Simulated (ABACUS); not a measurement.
**Run report: TlBr, band-structure run (part 1 of 2)**

TlBr (2 atoms in the cell), computed with Kohn-Sham DFT of a periodic cell, PBE, SSSP 1.3 efficiency PBE, no spin polarisation (ABACUS 3.10.1).

The structure derives from an entry of the Crystallography Open Database.

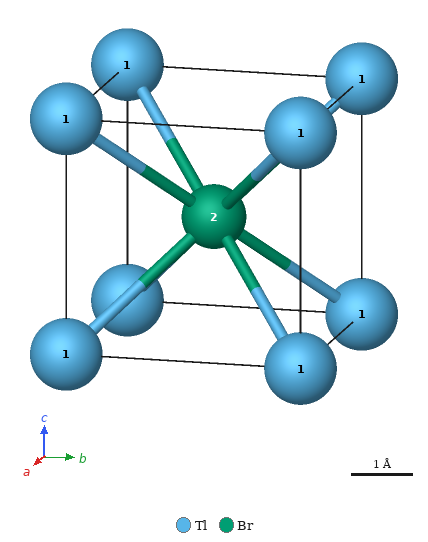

Fig. 1: The structure as given in the input (ball-and-stick view of the cell of the calculation, seen slightly off an axis; atoms are numbered from 1 in the order of the input).

## Input file
```python
"""ABACUS run from a structure file: ASE reads it, the script writes STRU, KPT and INPUT."""
import re
import subprocess
import spglib
from ase import Atoms
from ase.io import read
from ase.units import Bohr

atoms = read("TlBr.cif")
cell, frac, numbers = spglib.standardize_cell((atoms.cell[:], atoms.get_scaled_positions(), atoms.numbers), to_primitive=True, symprec=1e-4)
atoms = Atoms(numbers=numbers, cell=cell, scaled_positions=frac, pbc=True)  # the primitive cell
atoms = atoms[(-atoms.numbers).argsort(kind="stable")]  # ABACUS lists atoms element by element
pseudo = {'Tl': 'Tl_pbe_v1.2.uspp.F.UPF', 'Br': 'br_pbe_v1.4.uspp.F.UPF'}
orbital = {}
magmoms = None
kmesh = [6, 6, 6]
params = {
    'suffix': 'TlBr',
    'calculation': 'scf',
    'basis_type': 'pw',
    'pseudo_dir': './',
    'symmetry': 1,
    'dft_functional': 'pbe',
    'ecutwfc': 55,
    'pseudo_rcut': 10,
    'nspin': 1,
    'nbands': 20,
    'ks_solver': 'dav',
    'smearing_method': 'fd',
    'smearing_sigma': 0.00367493,
    'scf_thr': 1e-08,
    'scf_nmax': 100,
    'mixing_type': 'broyden',
    'mixing_beta': 0.7,
    'cal_force': 1,
    'cal_stress': 1,
    'ecutrho': 440,
    'out_chg': 1,
    'out_pot': 2,
    'out_elf': 0,
    'kpar': 4,
}

symbols = atoms.get_chemical_symbols()
elements = list(dict.fromkeys(symbols))
lines = ["ATOMIC_SPECIES"] + [f"{e} {atoms.get_masses()[symbols.index(e)]:.4f} {pseudo[e]}" for e in elements]
if orbital:
    lines += ["", "NUMERICAL_ORBITAL"] + [orbital[e] for e in elements]
lines += ["", "LATTICE_CONSTANT", f"{1 / Bohr:.10f}", "", "LATTICE_VECTORS"]
lines += [" ".join(f"{x:.10f}" for x in v) for v in atoms.cell]
lines += ["", "ATOMIC_POSITIONS", "Direct"]
for e in elements:
    lines += ["", e, "0.0", str(symbols.count(e))]
    for i, p in enumerate(atoms.get_scaled_positions(wrap=False)):
        if symbols[i] == e:
            mag = "" if magmoms is None else " mag " + " ".join(str(x) for x in (magmoms[i] if isinstance(magmoms[i], list) else [magmoms[i]]))
            lines.append(" ".join(f"{x:.10f}" for x in p) + " 1 1 1" + mag)
open("STRU", "w").write("\n".join(lines) + "\n")
open("KPT", "w").write("K_POINTS\n0\nGamma\n%d %d %d 0 0 0\n" % tuple(kmesh))
open("INPUT", "w").write("INPUT_PARAMETERS\n" + "".join(f"{k:<20s}{v}\n" for k, v in params.items()))

done = subprocess.run(['mpirun', '-np', '4', 'abacus'])
if done.returncode:
    raise SystemExit(done.returncode)
log = open("OUT.TlBr/running_scf.log").read()
print("final energy (eV):", re.findall(r"FINAL_ETOT_IS (\S+)", log))
```

## File TlBr.cif
```
data_TlBr
_cell_length_a 3.98000000
_cell_length_b 3.98000000
_cell_length_c 3.98000000
_cell_angle_alpha 90.00000000
_cell_angle_beta 90.00000000
_cell_angle_gamma 90.00000000
_space_group_name_H-M_alt 'Pm-3m'
_space_group_name_Hall '-P 4 2 3'
_space_group_IT_number 221
loop_
_space_group_symop_operation_xyz
'x,y,z'
'-x,-y,-z'
'-y,x,z'
'y,-x,-z'
'-x,-y,z'
'x,y,-z'
'y,-x,z'
'-y,x,-z'
'x,-y,-z'
'-x,y,z'
'-y,-x,-z'
'y,x,z'
'-x,y,-z'
'x,-y,z'
'y,x,-z'
'-y,-x,z'
'z,x,y'
'-z,-x,-y'
'z,-y,x'
'-z,y,-x'
'z,-x,-y'
'-z,x,y'
'z,y,-x'
'-z,-y,x'
'-z,x,-y'
'z,-x,y'
'-z,-y,-x'
'z,y,x'
'-z,-x,y'
'z,x,-y'
'-z,y,x'
'z,-y,-x'
'y,z,x'
'-y,-z,-x'
'x,z,-y'
'-x,-z,y'
'-y,z,-x'
'y,-z,x'
'-x,z,y'
'x,-z,-y'
'-y,-z,x'
'y,z,-x'
'-x,-z,-y'
'x,z,y'
'y,-z,-x'
'-y,z,x'
'x,-z,y'
'-x,z,-y'
loop_
_atom_site_label
_atom_site_type_symbol
_atom_site_symmetry_multiplicity
_atom_site_Wyckoff_symbol
_atom_site_fract_x
_atom_site_fract_y
_atom_site_fract_z
_atom_site_occupancy
Tl1 Tl 1 a 0.0000000000 0.0000000000 0.0000000000 1
Br1 Br 1 b 0.5000000000 0.5000000000 0.5000000000 1
```

## File INPUT
```
INPUT_PARAMETERS
suffix              TlBr
calculation         scf
basis_type          pw
pseudo_dir          ./
symmetry            1
dft_functional      pbe
ecutwfc             55
pseudo_rcut         10
nspin               1
nbands              20
ks_solver           dav
smearing_method     fd
smearing_sigma      0.00367493
scf_thr             1e-08
scf_nmax            100
mixing_type         broyden
mixing_beta         0.7
cal_force           1
cal_stress          1
ecutrho             440
out_chg             1
out_pot             2
out_elf             0
kpar                4
```

## File STRU
```
ATOMIC_SPECIES
Tl 204.3800 Tl_pbe_v1.2.uspp.F.UPF
Br 79.9040 br_pbe_v1.4.uspp.F.UPF

LATTICE_CONSTANT
1.8897261258

LATTICE_VECTORS
3.9800000000 0.0000000000 0.0000000000
0.0000000000 3.9800000000 0.0000000000
0.0000000000 0.0000000000 3.9800000000

ATOMIC_POSITIONS
Direct

Tl
0.0
1
0.0000000000 0.0000000000 0.0000000000 1 1 1

Br
0.0
1
0.5000000000 0.5000000000 0.5000000000 1 1 1
```

## File KPT
```
K_POINTS
0
Gamma
6 6 6 0 0 0
```

Run as:
```bash
OMP_NUM_THREADS=1 python run_abacus.py > log
```

## Output
```
ABACUS v3.10.1

               Atomic-orbital Based Ab-initio Computation at UStc

 ------------------------------------------------------------------------------------

 READING GENERAL INFORMATION
                           global_out_dir = OUT.TlBr/
                           global_in_card = INPUT
                               pseudo_dir = ./
                              orbital_dir =
                                    DSIZE = 4
                                    GSIZE = 1

 READING UNITCELL INFORMATION
                                    ntype = 2
                  lattice constant (Bohr) = 1.88973
              lattice constant (Angstrom) = 1

 READING ATOM TYPE 1
                               atom label = Tl
                      L=0, number of zeta = 1
                      L=1, number of zeta = 1
                      L=2, number of zeta = 1
             number of atom for this type = 1

 READING ATOM TYPE 2
                               atom label = Br
                      L=0, number of zeta = 1
                      L=1, number of zeta = 1
                      L=2, number of zeta = 1
             number of atom for this type = 1

                        TOTAL ATOM NUMBER = 2
DIRECT COORDINATES
    atom                   x                   y                   z     mag                  vx                  vy                  vz
taud_Tl1            0.0000000000        0.0000000000        0.0000000000  0.0000        0.0000000000        0.0000000000        0.0000000000
taud_Br1            0.5000000000        0.5000000000        0.5000000000  0.0000        0.0000000000        0.0000000000        0.0000000000

                          Volume (Bohr^3) = 425.447
                             Volume (A^3) = 63.0447

 Lattice vectors: (Cartesian coordinate: in unit of a_0)
                +3.98                  +0                  +0
                   +0               +3.98                  +0
                   +0                  +0               +3.98
 Reciprocal vectors: (Cartesian coordinate: in unit of 2 pi/a_0)
            +0.251256                  -0                  +0
                   -0           +0.251256                  -0
                   +0                  -0           +0.251256
 The esolver type has been set to : ksdft_pw

                PAO radial cut off (Bohr) = 10

 Read in pseudopotential file is Tl_pbe_v1.2.uspp.F.UPF
                     pseudopotential type = US
          exchange-correlation functional = PBE
                 nonlocal core correction = 1
                        valence electrons = 13
                                     lmax = 2
                           number of zeta = 3
                     number of projectors = 6
                           L of projector = 0
                           L of projector = 0
                           L of projector = 1
                           L of projector = 1
                           L of projector = 2
                           L of projector = 2
                PAO radial cut off (Bohr) = 10

 Read in pseudopotential file is br_pbe_v1.4.uspp.F.UPF
                     pseudopotential type = US
          exchange-correlation functional = PBE
                 nonlocal core correction = 1
                        valence electrons = 7
                                     lmax = 2
                           number of zeta = 2
                     number of projectors = 6
                           L of projector = 0
                           L of projector = 0
                           L of projector = 1
                           L of projector = 1
                           L of projector = 2
                           L of projector = 2
     initial pseudo atomic orbital number = 13

 SETUP THE ELECTRONS NUMBER
            electron number of element Tl = 13
      total electron number of element Tl = 13
            electron number of element Br = 7
      total electron number of element Br = 7
            AUTOSET number of electrons:  = 20
                           occupied bands = 10
                                   NBANDS = 20
                                   NLOCAL = 18

%%%%%%%%%%%%%%%%%%%%%%%%%%%%%%%%%%%%%%%%%%%%%%%%%%%%%%%%%%%%%%%%%%%%%%%%%%%%%%%%%%%%%%%%%%%%%%%%%%%%%%%%%%
 Warning: the number of valence electrons in pseudopotential > 3 for Tl: [Xe] 4f14 5d10 6s2 6p1
 Pseudopotentials with additional electrons can yield (more) accurate outcomes, but may be less efficient.
 If you're confident that your chosen pseudopotential is appropriate, you can safely ignore this warning.
%%%%%%%%%%%%%%%%%%%%%%%%%%%%%%%%%%%%%%%%%%%%%%%%%%%%%%%%%%%%%%%%%%%%%%%%%%%%%%%%%%%%%%%%%%%%%%%%%%%%%%%%%%

 SETUP THE PLANE WAVE BASIS
 energy cutoff for charge/potential (unit:Ry) = 220
            fft grid for charge/potential = [ 36, 36, 36 ]
                        fft grid division = [ 1, 1, 1 ]
        big fft grid for charge/potential = [ 54, 54, 54 ]
                                     nbxx = 157464
                                     nrxx = 46656

 SETUP PLANE WAVES FOR CHARGE/POTENTIAL
                    number of plane waves = 23583
                         number of sticks = 989

 PARALLEL PW FOR CHARGE/POTENTIAL
     PROC   COLUMNS(POT)             PW
        1            989          23583
 --------------- sum -------------------
        1            989          23583
                            number of |g| = 266
                                  max |g| = 19.8859
                                  min |g| = 0

 energy cutoff for dense charge/potential (unit:Ry) = 440
      fft grid for dense charge/potential = [ 54, 54, 54 ]
                                     nrxx = 157464

 SETUP PLANE WAVES FOR dense CHARGE/POTENTIAL
                    number of plane waves = 66539
                         number of sticks = 1993

 PARALLEL PW FOR dense CHARGE/POTENTIAL
     PROC   COLUMNS(POT)             PW
        1           1993          66539
 --------------- sum -------------------
        1           1993          66539
                            number of |g| = 528
                                  max |g| = 39.7717
                                  min |g| = 0

----------- Double Check Mixing Parameters Begin ------------
mixing_type: broyden
mixing_beta: 0.7
mixing_gg0: 1
mixing_gg0_min: 0.1
mixing_ndim: 8
----------- Double Check Mixing Parameters End ------------

 LATTICE VECTORS: (CARTESIAN COORDINATE: IN UNIT OF A0)
                +3.98                  +0                  +0
                   +0               +3.98                  +0
                   +0                  +0               +3.98
                       right hand lattice = 1
                                   NORM_A = 3.98
                                   NORM_B = 3.98
                                   NORM_C = 3.98
                           ALPHA (DEGREE) = 90
                           BETA  (DEGREE) = 90
                           GAMMA (DEGREE) = 90

 The lattice vectors have been changed (STRU_SIMPLE.cif)

(for optimal symmetric configuration:)
                             BRAVAIS TYPE = 1
                     BRAVAIS LATTICE NAME = 01. Cubic P (simple)
                                    ibrav = 1
                                    IBRAV = 1
                                  BRAVAIS = SIMPLE CUBIC
                       LATTICE CONSTANT A = 3.98
Original cell was already a primitive cell.
                        ROTATION MATRICES = 48
              PURE POINT GROUP OPERATIONS = 48
                   SPACE GROUP OPERATIONS = 48
                              POINT GROUP = O_h
               POINT GROUP IN SPACE GROUP = O_h

 SETUP K-POINTS
                                    nspin = 1
                   Input type of k points = Monkhorst-Pack(Gamma)
                                   nkstot = 216
                       right hand lattice = 1
(for reciprocal lattice: )
                             BRAVAIS TYPE = 1
                     BRAVAIS LATTICE NAME = 01. Cubic P (simple)
                                    ibrav = 1
                       right hand lattice = 1
(for k-lattice: )
                             BRAVAIS TYPE = 1
                     BRAVAIS LATTICE NAME = 01. Cubic P (simple)
                                    ibrav = 1
                       right hand lattice = 1
                        ROTATION MATRICES = 48
                               nkstot_ibz = 20
K-POINTS REDUCTION ACCORDING TO SYMMETRY
     IBZ    DIRECT_X    DIRECT_Y    DIRECT_Z  WEIGHT  ibz2bz
       1  0.00000000  0.00000000  0.00000000  0.0046       0
       2  0.16666667  0.00000000  0.00000000  0.0278       1
       3  0.33333333  0.00000000  0.00000000  0.0278       2
       4  0.50000000  0.00000000  0.00000000  0.0139       3
       5  0.16666667  0.16666667  0.00000000  0.0556       7
       6  0.33333333  0.16666667  0.00000000  0.1111       8
       7  0.50000000  0.16666667  0.00000000  0.0556       9
       8  0.33333333  0.33333333  0.00000000  0.0556      14
       9  0.50000000  0.33333333  0.00000000  0.0556      15
      10  0.50000000  0.50000000  0.00000000  0.0139      21
      11  0.16666667  0.16666667  0.16666667  0.0370      43
      12  0.33333333  0.16666667  0.16666667  0.1111      44
      13  0.50000000  0.16666667  0.16666667  0.0556      45
      14  0.33333333  0.33333333  0.16666667  0.1111      50
      15  0.50000000  0.33333333  0.16666667  0.1111      51
      16  0.50000000  0.50000000  0.16666667  0.0278      57
      17  0.33333333  0.33333333  0.33333333  0.0370      86
      18  0.50000000  0.33333333  0.33333333  0.0556      87
      19  0.50000000  0.50000000  0.33333333  0.0278      93
      20  0.50000000  0.50000000  0.50000000  0.0046     129

                               nkstot now = 20
[... K-POINTS DIRECT COORDINATES: 20 rows ...]

           k-point number in this process = 5
       minimum distributed K point number = 5
[... stars of the k points ...]

[... K-POINTS CARTESIAN COORDINATES: 5 rows ...]

[... K-POINTS DIRECT COORDINATES: 5 rows ...]

 SETUP PLANE WAVES FOR WAVE FUNCTIONS
     energy cutoff for wavefunc (unit:Ry) = 55
              fft grid for wave functions = [ 36, 36, 36 ]
                    number of plane waves = 3407
                         number of sticks = 277
```
